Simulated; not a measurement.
YIn15O24 (cell with a defect)

Input

```
crystal:
  lattice:
    - [-5.5752353414, -3.2188636251, 4.9190313793]
    - [5.5752353414, -3.2188636251, 4.9190313793]
    - [0.0, 6.4377272503, 4.9190313793]
  atoms:
    - { symbol: "Y", position: [0.6427970986, 0.6427970986, 0.6427970986] }
    - { symbol: In, position: [0.1427970986, 0.1427970986, 0.6427970986] }
    - { symbol: In, position: [0.1427970986, 0.6427970986, 0.1427970986] }
    - { symbol: In, position: [0.6427970986, 0.1427970986, 0.1427970986] }
    - { symbol: In, position: [0.8572029014, 0.8572029014, 0.8572029014] }
    - { symbol: In, position: [0.3572029014, 0.3572029014, 0.8572029014] }
    - { symbol: In, position: [0.3572029014, 0.8572029014, 0.3572029014] }
    - { symbol: In, position: [0.8572029014, 0.3572029014, 0.3572029014] }
    - { symbol: In, position: [0.3572029014, 0.3572029014, 0.3572029014] }
    - { symbol: In, position: [0.8572029014, 0.8572029014, 0.3572029014] }
    - { symbol: In, position: [0.8572029014, 0.3572029014, 0.8572029014] }
    - { symbol: In, position: [0.3572029014, 0.8572029014, 0.8572029014] }
    - { symbol: In, position: [0.1427970986, 0.1427970986, 0.1427970986] }
    - { symbol: In, position: [0.6427970986, 0.6427970986, 0.1427970986] }
    - { symbol: In, position: [0.6427970986, 0.1427970986, 0.6427970986] }
    - { symbol: In, position: [0.1427970986, 0.6427970986, 0.6427970986] }
    - { symbol: O, position: [0.6017163991, 0.25, 0.3982836009] }
    - { symbol: O, position: [0.1017163991, 0.75, 0.3982836009] }
    - { symbol: O, position: [0.1017163991, 0.25, 0.8982836009] }
    - { symbol: O, position: [0.6017163991, 0.75, 0.8982836009] }
    - { symbol: O, position: [0.25, 0.3982836009, 0.6017163991] }
    - { symbol: O, position: [0.75, 0.8982836009, 0.6017163991] }
    - { symbol: O, position: [0.75, 0.3982836009, 0.1017163991] }
    - { symbol: O, position: [0.25, 0.8982836009, 0.1017163991] }
    - { symbol: O, position: [0.3982836009, 0.6017163991, 0.25] }
    - { symbol: O, position: [0.8982836009, 0.1017163991, 0.25] }
    - { symbol: O, position: [0.8982836009, 0.6017163991, 0.75] }
    - { symbol: O, position: [0.3982836009, 0.1017163991, 0.75] }
    - { symbol: O, position: [0.3982836009, 0.75, 0.6017163991] }
    - { symbol: O, position: [0.8982836009, 0.25, 0.6017163991] }
    - { symbol: O, position: [0.8982836009, 0.75, 0.1017163991] }
    - { symbol: O, position: [0.3982836009, 0.25, 0.1017163991] }
    - { symbol: O, position: [0.6017163991, 0.3982836009, 0.75] }
    - { symbol: O, position: [0.1017163991, 0.8982836009, 0.75] }
    - { symbol: O, position: [0.1017163991, 0.3982836009, 0.25] }
    - { symbol: O, position: [0.6017163991, 0.8982836009, 0.25] }
    - { symbol: O, position: [0.75, 0.6017163991, 0.3982836009] }
    - { symbol: O, position: [0.25, 0.1017163991, 0.3982836009] }
    - { symbol: O, position: [0.25, 0.6017163991, 0.8982836009] }
    - { symbol: O, position: [0.75, 0.1017163991, 0.8982836009] }
  host:
    lattice:
      - [2.7876176707, 1.6094318126, 4.9190313793]
      - [-2.7876176707, 1.6094318126, 4.9190313793]
      - [0.0, -3.2188636251, 4.9190313793]
    atoms:
      - { symbol: In, position: [0.6427970986, 0.6427970986, 0.6427970986] }
      - { symbol: In, position: [0.8572029014, 0.8572029014, 0.8572029014] }
      - { symbol: In, position: [0.3572029014, 0.3572029014, 0.3572029014] }
      - { symbol: In, position: [0.1427970986, 0.1427970986, 0.1427970986] }
      - { symbol: O, position: [0.0465672019, 0.75, 0.4534327981] }
      - { symbol: O, position: [0.75, 0.4534327981, 0.0465672019] }
      - { symbol: O, position: [0.4534327981, 0.0465672019, 0.75] }
      - { symbol: O, position: [0.9534327981, 0.25, 0.5465672019] }
      - { symbol: O, position: [0.5465672019, 0.9534327981, 0.25] }
      - { symbol: O, position: [0.25, 0.5465672019, 0.9534327981] }
basis:
  ecutwfc: 420
  xc_grid: 2
kpoints:
  mp_grid: { grid: [2, 2, 2], shift: [0.5, 0.5, 0.5] }
hamiltonian:
  xc: pbe
scf:
  occupations: { method: gaussian, width: 0.02 }
output:
  forces: true
  stress: false
  eigenvalues: true
  charged_corrections: { defect_position: [0.6427971, 0.6427971, 0.6427971] }
  write_density: true
  write_potential: true
  elf: true
  volumetric_format: npy
relax:
  adjacent_minimum: "off"
  f_tol: 0.03
  max_steps: 40
```

Launched as:

```sh
dft run input.yaml --threads 8 --pin off --max-ram 16384MiB --backend cpu --events-out ev --progress --plain --runs-dir out
```

The fields are those of the relaxed geometry.

These are results of DFT PBE, scalar-relativistic, plane waves, PAW, not measurements.

**Predict the valence pseudo-density and electron localisation function between the atoms.**

In–O (2.14 Å): ρ is about 0.54 e/Å³ halfway; the ELF peaks at about 0.80 in the valence shell of O, 0.6 Å from its nucleus, and is about 0.15 at the midpoint: no localised pair shows between them.
Y–O (2.20 Å): the density is about 0.52 e/Å³ at the midpoint; the ELF peaks at about 0.85 in the valence shell of O, 0.6 Å from its nucleus, and drops to about 0.15 between the two atoms (a largely ionic contact).
In–O (2.25 Å): ρ is about 0.43 e/Å³ halfway; the ELF peaks at about 0.85 in the valence shell of O, 0.6 Å from its nucleus, and is about 0.15 at the midpoint: no shared electron pair shows on this line.

**Does the calculation give a band gap?**

It is gapped, with a Kohn–Sham gap of 2.6 eV on the k-point mesh, an upper bound to the gap of this method.

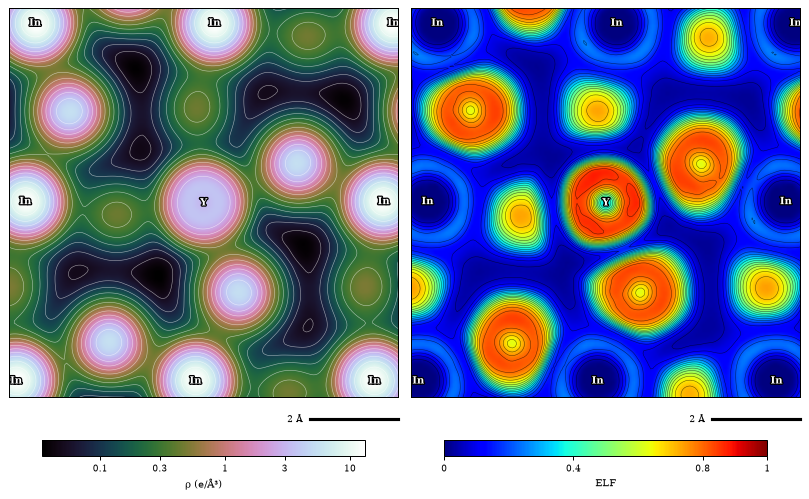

Computed valence pseudo-density and electron localisation function on the (010) plane of the calculation cell, in this order. Atoms just off the plane (O, 0.3 Å away) can leave unmarked features too.

In a PAW calculation such maps are meaningful between the atoms, not at the nuclei.

Timing: the PBE relaxation behind this (40 atoms in its input) took 34 s of wall time on 8 threads of Arm Neoverse V1, with a peak memory of 1.5 GiB. The machine was shared with other jobs. The program was a development build.
